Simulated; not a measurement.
**Geometry relaxation of ZnO (part 1 of 3)**

ZnO (slab, 32 atoms in the cell), computed with DFT PBE+D3(BJ), scalar-relativistic, plane waves, PAW, no spin polarisation.

The structure derives from an entry of the Crystallography Open Database. The input holds or restrains some coordinates.

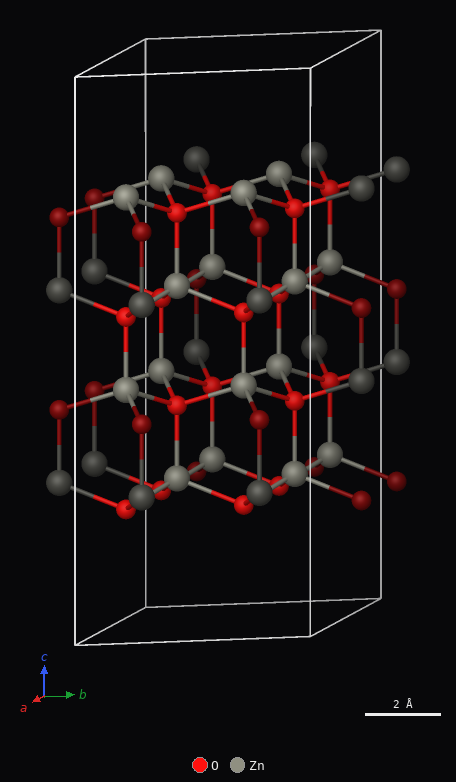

**Figure 1.** The input geometry (ball-and-stick view of the cell of the calculation, with the vacuum cut short, seen slightly off an axis; neighbours outside the cell are drawn fainter). An atom can appear more than once, as a periodic image. Near neighbours in the periodic cell (some may lie outside the picture): O has 3 Zn at 1.98 Å; Zn has 4 O at 1.98 to 1.99 Å; O has 4 Zn at 1.98 to 1.99 Å; Zn has 3 O at 1.98 Å.

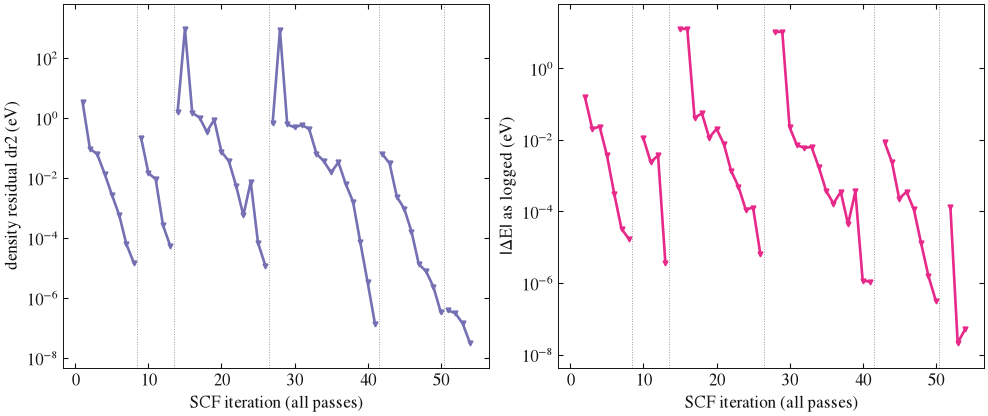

**Figure 2.** Convergence of the self-consistent field: density residual dr2 and size of the energy change against the SCF iteration. The dotted lines part the SCF passes of the relaxation: geometry steps, rejected trials and re-solves on a re-selected basis. The 6 passes take 4 to 15 iterations each, 54 in all.

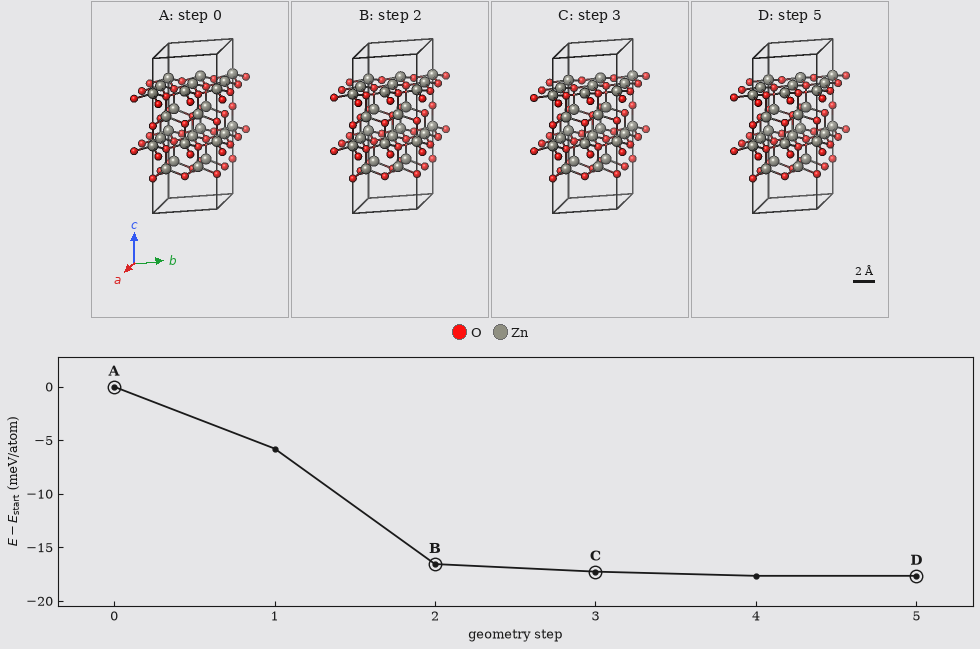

**Figure 3.** Frames of the restrained relaxation (ball-and-stick view of the cell of the calculation, with the vacuum cut short (origin shifted), with bonded neighbours outside it, seen slightly off an axis) above the curves, on which the letters mark them (the first geometry is step 0 here and step 1 in the log).

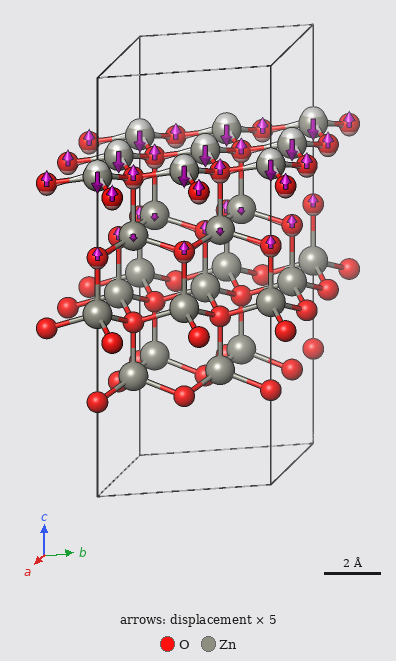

**Figure 4.** Start (faint) and end (solid) with the displacements as pink arrows, magnified 5 times (ball-and-stick view of the cell of the calculation, with the vacuum cut short (origin shifted), with bonded neighbours outside it, seen slightly off an axis). The largest moves, 0.16 Å, are those of Zn29, Zn30, Zn31 and Zn32. By element the largest moves are Zn 0.16 Å, O 0.12 Å. The cell doesn't change. Among the contacts that change: Zn21–O25 1.991 → 2.176 Å, Zn13–O17 1.991 → 2.093 Å, O25–Zn29 1.984 → 1.911 Å, O17–Zn21 1.984 → 1.938 Å. Among the angles that change: Zn21–O25–Zn29 108.7° → 100.5°, O25–Zn30–O26 110.2° → 116.7°, Zn29–O25–Zn30 110.2° → 116.7°. The energy falls by 17.7 meV per atom in 5 geometry steps. Largest force component left free by the constraints: 1 eV/Å at the start, 0.021 eV/Å at the end. (Atoms are counted from 1 in the order of the input.)

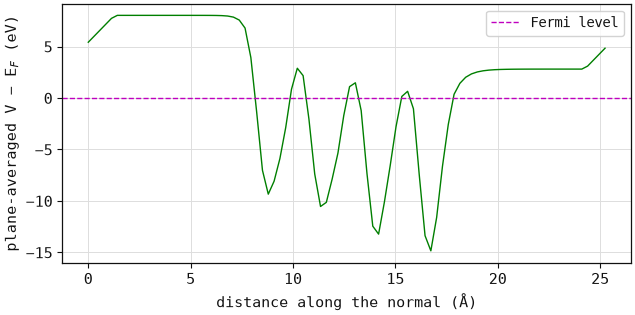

**Figure 5.** Plane average of the electrostatic potential energy of an electron across the cell, from the Fermi level. The vacuum level lies 2.81 eV above the Fermi level on the upper side and 8.03 eV on the lower.

The input that produced these results follows, with the program's output.

## The input
```yaml
crystal:
  lattice:
    - [6.5097053315, 0.0, 0.0]
    - [-3.2548526657, 5.6375701882, 0.0]
    - [0.0, 0.0, 25.5208324564]
  atoms:
    - { symbol: O, position: [0.3333333333, 0.1666666667, 0.3330612359] }
    - { symbol: O, position: [0.3333333333, 0.6666666667, 0.3330612359] }
    - { symbol: O, position: [0.8333333333, 0.1666666667, 0.3330612359] }
    - { symbol: O, position: [0.8333333333, 0.6666666667, 0.3330612359] }
    - { symbol: Zn, position: [0.1666666667, 0.3333333333, 0.3580072106] }
    - { symbol: Zn, position: [0.1666666667, 0.8333333333, 0.3580072106] }
    - { symbol: Zn, position: [0.6666666667, 0.3333333333, 0.3580072106] }
    - { symbol: Zn, position: [0.6666666667, 0.8333333333, 0.3580072106] }
    - { symbol: O, position: [0.1666666667, 0.3333333333, 0.4360384204] }
    - { symbol: O, position: [0.1666666667, 0.8333333333, 0.4360384204] }
    - { symbol: O, position: [0.6666666667, 0.3333333333, 0.4360384204] }
    - { symbol: O, position: [0.6666666667, 0.8333333333, 0.4360384204] }
    - { symbol: Zn, position: [0.3333333333, 0.1666666667, 0.4609843951] }
    - { symbol: Zn, position: [0.3333333333, 0.6666666667, 0.4609843951] }
    - { symbol: Zn, position: [0.8333333333, 0.1666666667, 0.4609843951] }
    - { symbol: Zn, position: [0.8333333333, 0.6666666667, 0.4609843951] }
    - { symbol: O, position: [0.3333333333, 0.1666666667, 0.5390156049] }
    - { symbol: O, position: [0.3333333333, 0.6666666667, 0.5390156049] }
    - { symbol: O, position: [0.8333333333, 0.1666666667, 0.5390156049] }
    - { symbol: O, position: [0.8333333333, 0.6666666667, 0.5390156049] }
    - { symbol: Zn, position: [0.1666666667, 0.3333333333, 0.5639615796] }
    - { symbol: Zn, position: [0.1666666667, 0.8333333333, 0.5639615796] }
    - { symbol: Zn, position: [0.6666666667, 0.3333333333, 0.5639615796] }
    - { symbol: Zn, position: [0.6666666667, 0.8333333333, 0.5639615796] }
    - { symbol: O, position: [0.1666666667, 0.3333333333, 0.6419927894] }
    - { symbol: O, position: [0.1666666667, 0.8333333333, 0.6419927894] }
    - { symbol: O, position: [0.6666666667, 0.3333333333, 0.6419927894] }
    - { symbol: O, position: [0.6666666667, 0.8333333333, 0.6419927894] }
    - { symbol: Zn, position: [0.3333333333, 0.1666666667, 0.6669387641] }
    - { symbol: Zn, position: [0.3333333333, 0.6666666667, 0.6669387641] }
    - { symbol: Zn, position: [0.8333333333, 0.1666666667, 0.6669387641] }
    - { symbol: Zn, position: [0.8333333333, 0.6666666667, 0.6669387641] }
basis:
  ecutwfc: 420
kpoints:
  mp_grid: { grid: [6, 6, 1] }
hamiltonian:
  xc: pbe
  dispersion: d3bj
scf:
  occupations: { method: gaussian, width: 0.05 }
output:
  forces: true
  eigenvalues: true
relax:
  adjacent_minimum: "off"
  f_tol: 0.03
  max_steps: 70
  constraints: [{ sites: [0, 1, 2, 3, 4, 5, 6, 7, 8, 9, 10, 11, 12, 13, 14, 15] }]
efield:
  axis: 3
  dipole_correction: true
```

Launch command:
```bash
dft run input.yaml --threads 8 --pin off --max-ram 22528MiB --backend cpu --events-out ev --progress --plain --runs-dir out
```

## Output
```
Engine: dft, x86_64-unknown-linux-gnu
Pseudopotentials: kind: paw
Pseudopotential: O, paw, valence charge 6, recommended cutoff 420 eV (normal), O.paw
Pseudopotential: Zn, paw, valence charge 12, recommended cutoff 420 eV (normal), Zn.paw
Functional definition: PBE
  parameter kappa = 0.804
  parameter beta = 0.06672455060314922
  exchange = pbe_x(kappa = kappa, mu = beta*pi^2/3)
  correlation = pbe_c(beta = beta)
Crystal: 32 atoms, lattice volume = 936.587 Å³
Basis set: ecut = 420 eV, 18205 PW (Γ), exchange–correlation on 90×90×360 points (8 copies of the dense FFT grid, shifted against one another)
Bands: 176, of which v1, the nominal top of the filled ones, is band 144 counted from 1 (143 counted from 0)
Symmetry: 24 space group operations
Space group: P3m1 (ITA 156), of the structure as read, at distance tolerance 9.8e-5 Å
k-points: 7 of 36 (time reversal used)
Non-local potential: O, projectors of the file, l = 0: 2, l = 1: 2, l = 2: 1
Non-local potential: Zn, projectors of the file, l = 0: 2, l = 1: 2, l = 2: 3, l = 3: 1
PAW form: soft (Blöchl's): semilocal exchange-correlation on the pseudo side does not see the compensation charge
PAW one-centre angular grid: O, 110 points (default); XC on 64 Gauss nodes
PAW one-centre angular grid: Zn, 590 points (default); XC on 64 Gauss nodes
Initial density: superposition of atomic densities (neutral atoms: chi_scale 0, normalization atom), corrected by the library's trained network
Initial wavefunctions: pseudopotential atomic-orbital guess
Functional: x = pbe(κ = 0.804, μ = 0.2195149727645171), c = pbe(β = 0.06672455060314922)
SCF iter   1: F=—  HF=-62187.014915 eV  |F-HF|=—  |Δ(HF+E_count)|=         —  Δρ=6.16e-3  dr2=3.32e0  ethr=1.77e-3  p=0.773 e·Å  D=1.49e-1 V/Å  ΔV_dip=-3.81 eV  dr2_dipole=2.17e0  V_vac-E_F(+/−)=3.94/7.75 eV  ⟨swp⟩=8.0  Hψ=5817  notcnv=0  defer=104
efield: sawtooth ramp at fractional position 0.9500 (placed from the atoms, in the widest stretch of the axis that holds none; the zero of the levels goes with the place), width 0.1000; the density the first Hamiltonian is built on has a dipole p = 0.773 e·Å; the dipole correction subtracts the counter field D = 1.49e-1 V/Å, which shifts the + side's vacuum level by -3.81 eV against the − side's; the planar-averaged density in the ramp window peaks in size at 4.1e-5 e/Å³
preconditioner: auto → LDOS  [metal: Δε(μ)=0.016 eV  Ē_g=11.504 eV  σ=0.050 eV  W_gap=0.17  n_scr=168 (ndim 8)  ℏωp=20.6 eV  f_vac=0.553  D(μ)=11.89/eV (n_scr^D=66)  β→1.0]
SCF iter   2: F=—  HF=-62186.858127 eV  |F-HF|=—  |Δ(HF+E_count)|=   1.57e-1  Δρ=2.56e-3  dr2=9.48e-2  ethr=1.15e-3  p=0.892 e·Å  D=1.72e-1 V/Å  ΔV_dip=-4.40 eV  dr2_dipole=2.30e-2  V_vac-E_F(+/−)=3.72/8.12 eV  ⟨swp⟩=2.0  Hψ=1457  notcnv=0  defer=184
SCF iter   3: F=—  HF=-62186.878488 eV  |F-HF|=—  |Δ(HF+E_count)|=   2.04e-2  Δρ=2.86e-3  dr2=6.25e-2  ethr=3.29e-5  p=0.908 e·Å  D=1.75e-1 V/Å  ΔV_dip=-4.48 eV  dr2_dipole=3.62e-5  V_vac-E_F(+/−)=3.68/8.15 eV  ⟨swp⟩=2.0  Hψ=2094  notcnv=0  defer=185
SCF iter   4: F=—  HF=-62186.854842 eV  |F-HF|=—  |Δ(HF+E_count)|=   2.36e-2  Δρ=1.12e-3  dr2=1.41e-2  ethr=2.17e-5  p=0.915 e·Å  D=1.77e-1 V/Å  ΔV_dip=-4.51 eV  dr2_dipole=1.90e-3  V_vac-E_F(+/−)=3.63/8.15 eV  ⟨swp⟩=2.0  Hψ=2349  notcnv=0  defer=185
SCF iter   5: F=—  HF=-62186.851061 eV  |F-HF|=—  |Δ(HF+E_count)|=   3.78e-3  Δρ=2.82e-4  dr2=2.80e-3  ethr=4.89e-6  p=0.925 e·Å  D=1.79e-1 V/Å  ΔV_dip=-4.56 eV  dr2_dipole=9.68e-4  V_vac-E_F(+/−)=3.59/8.15 eV  ⟨swp⟩=2.6  Hψ=1919  notcnv=0  defer=185
SCF iter   6: F=—  HF=-62186.850743 eV  |F-HF|=—  |Δ(HF+E_count)|=   3.17e-4  Δρ=1.98e-4  dr2=5.87e-4  ethr=9.72e-7  p=0.934 e·Å  D=1.80e-1 V/Å  ΔV_dip=-4.61 eV  dr2_dipole=2.81e-4  V_vac-E_F(+/−)=3.55/8.16 eV  ⟨swp⟩=2.1  Hψ=1944  notcnv=0  defer=185
SCF iter   7: F=—  HF=-62186.850710 eV  |F-HF|=—  |Δ(HF+E_count)|=   3.28e-5  Δρ=7.45e-5  dr2=6.14e-5  ethr=2.04e-7  p=0.937 e·Å  D=1.81e-1 V/Å  ΔV_dip=-4.62 eV  dr2_dipole=3.19e-7  V_vac-E_F(+/−)=3.53/8.16 eV  ⟨swp⟩=2.0  Hψ=1704  notcnv=0  defer=185
SCF iter   8: F=-62186.850720 eV  HF=-62186.850728 eV  |F-HF|=7.93e-6  |Δ(HF+E_count)|=   1.72e-5  Δρ=4.79e-5  dr2=1.50e-5  ethr=7.81e-9  p=0.939 e·Å  D=1.81e-1 V/Å  ΔV_dip=-4.63 eV  dr2_dipole=1.82e-7  V_vac-E_F(+/−)=3.52/8.15 eV  ⟨swp⟩=19.3  Hψ=8875  notcnv=0
SCF 1 converged in 8 iterations: F = -62186.850720 eV  dr2 = 1.50e-5
  greatest PAW one-centre occupation: 0.988 electrons in one spin orbital (limit 2), on the Zn atom at site 31 (counted from 0), in its partial waves of l = 2
relax step   1: F+E_penalty+E_count = -62186.85071968 eV  Δ(F+E_penalty+E_count) = +0.000e0 eV  max|allowed force component| = 1.044e0 eV/Å  Δτ_max = 0.0000 Å  (8 SCF iters, dr2 threshold 2.25e-5 eV, accepted)
Initial density: handed on by an earlier stage of this run
Initial wavefunctions: those handed on with the density
iter 1 solved again at ethr=8.01e-5 eV; its pass at ethr=3.10e-3 eV (dr2=2.31e-1 eV) is discarded
SCF iter   1: F=—  HF=-62187.047633 eV  |F-HF|=—  |Δ(HF+E_count)|=         —  Δρ=1.90e-3  dr2=2.21e-1  ethr=8.01e-5  p=0.939 e·Å  D=1.81e-1 V/Å  ΔV_dip=-4.63 eV  dr2_dipole=1.10e-1  V_vac-E_F(+/−)=3.45/8.08 eV  ⟨swp⟩=1.1  Hψ=3256  notcnv=0  defer=181
efield: sawtooth ramp at fractional position 0.9500 (handed on by an earlier solve), width 0.1000; the density the first Hamiltonian is built on has a dipole p = 0.939 e·Å; the dipole correction subtracts the counter field D = 1.81e-1 V/Å, which shifts the + side's vacuum level by -4.63 eV against the − side's; the planar-averaged density in the ramp window peaks in size at 2.9e-6 e/Å³
preconditioner: auto → LDOS  [metal: Δε(μ)=0.052 eV  Ē_g=11.367 eV  σ=0.050 eV  W_gap=0.45  n_scr=168 (ndim 8)  ℏωp=20.6 eV  f_vac=0.556  D(μ)=9.62/eV (n_scr^D=52)  β→1.0]
SCF iter   2: F=—  HF=-62187.036586 eV  |F-HF|=—  |Δ(HF+E_count)|=   1.10e-2  Δρ=8.45e-4  dr2=1.48e-2  ethr=7.67e-5  p=0.956 e·Å  D=1.85e-1 V/Å  ΔV_dip=-4.71 eV  dr2_dipole=4.54e-3  V_vac-E_F(+/−)=3.43/8.15 eV  ⟨swp⟩=2.0  Hψ=1090  notcnv=0  defer=181
SCF iter   3: F=—  HF=-62187.038974 eV  |F-HF|=—  |Δ(HF+E_count)|=   2.39e-3  Δρ=1.03e-3  dr2=9.05e-3  ethr=5.14e-6  p=0.959 e·Å  D=1.85e-1 V/Å  ΔV_dip=-4.73 eV  dr2_dipole=2.07e-5  V_vac-E_F(+/−)=3.43/8.15 eV  ⟨swp⟩=2.0  Hψ=2062  notcnv=0  defer=181
SCF iter   4: F=—  HF=-62187.035285 eV  |F-HF|=—  |Δ(HF+E_count)|=   3.69e-3  Δρ=2.09e-4  dr2=2.66e-4  ethr=3.14e-6  p=0.959 e·Å  D=1.85e-1 V/Å  ΔV_dip=-4.73 eV  dr2_dipole=1.05e-5  V_vac-E_F(+/−)=3.42/8.15 eV  ⟨swp⟩=2.0  Hψ=2228  notcnv=0  defer=184
SCF iter   5: F=-62187.035296 eV  HF=-62187.035289 eV  |F-HF|=6.83e-6  |Δ(HF+E_count)|=   3.74e-6  Δρ=6.23e-5  dr2=5.36e-5  ethr=2.36e-8  p=0.959 e·Å  D=1.85e-1 V/Å  ΔV_dip=-4.73 eV  dr2_dipole=1.40e-5  V_vac-E_F(+/−)=3.42/8.15 eV  ⟨swp⟩=13.3  Hψ=7666  notcnv=0
SCF 2 converged in 5 iterations: F = -62187.035296 eV  dr2 = 5.36e-5
[... from here on the iterations of each SCF are left out, up to the last one ...]
relax step   2: F+E_penalty+E_count = -62187.03529567 eV  Δ(F+E_penalty+E_count) = -1.846e-1 eV  max|allowed force component| = 8.265e-1 eV/Å  Δτ_max = 0.0341 Å  (5 SCF iters, dr2 threshold 6.81e-5 eV, accepted)
efield: sawtooth ramp at fractional position 0.9500 (handed on by an earlier solve), width 0.1000; the density the first Hamiltonian is built on has a dipole p = 0.959 e·Å; the dipole correction subtracts the counter field D = 1.85e-1 V/Å, which shifts the + side's vacuum level by -4.73 eV against the − side's; the planar-averaged density in the ramp window peaks in size at 8.4e-6 e/Å³
preconditioner: auto → LDOS  [metal: Δε(μ)=0.018 eV  Ē_g=11.380 eV  σ=0.050 eV  W_gap=0.19  n_scr=168 (ndim 8)  ℏωp=20.6 eV  f_vac=0.557  D(μ)=8.67/eV (n_scr^D=40)  β→1.0]
SCF 3 converged in 13 iterations: F = -62187.380372 eV  dr2 = 1.21e-5
relax step   3: F+E_penalty+E_count = -62187.38037183 eV  Δ(F+E_penalty+E_count) = -3.451e-1 eV  max|allowed force component| = 1.665e-1 eV/Å  Δτ_max = 0.0946 Å  (13 SCF iters, dr2 threshold 4.27e-5 eV, accepted)
efield: sawtooth ramp at fractional position 0.9500 (handed on by an earlier solve), width 0.1000; the density the first Hamiltonian is built on has a dipole p = 1.017 e·Å; the dipole correction subtracts the counter field D = 1.96e-1 V/Å, which shifts the + side's vacuum level by -5.01 eV against the − side's; the planar-averaged density in the ramp window peaks in size at 5.2e-6 e/Å³
preconditioner: auto → LDOS  [metal: Δε(μ)=0.015 eV  Ē_g=11.440 eV  σ=0.050 eV  W_gap=0.17  n_scr=168 (ndim 8)  ℏωp=20.6 eV  f_vac=0.565  D(μ)=8.72/eV (n_scr^D=40)  β→1.0]
SCF 4 converged in 15 iterations: F = -62187.403047 eV  dr2 = 1.39e-7
```

Timing: the PBE+D3(BJ) relaxation behind this (32 atoms in its input) needed 2 min of wall time on 8 threads of Intel Xeon Platinum 8259CL (Skylake/Cascade Lake), with a peak memory of 4.5 GiB. The host was shared, and the program was a development build.
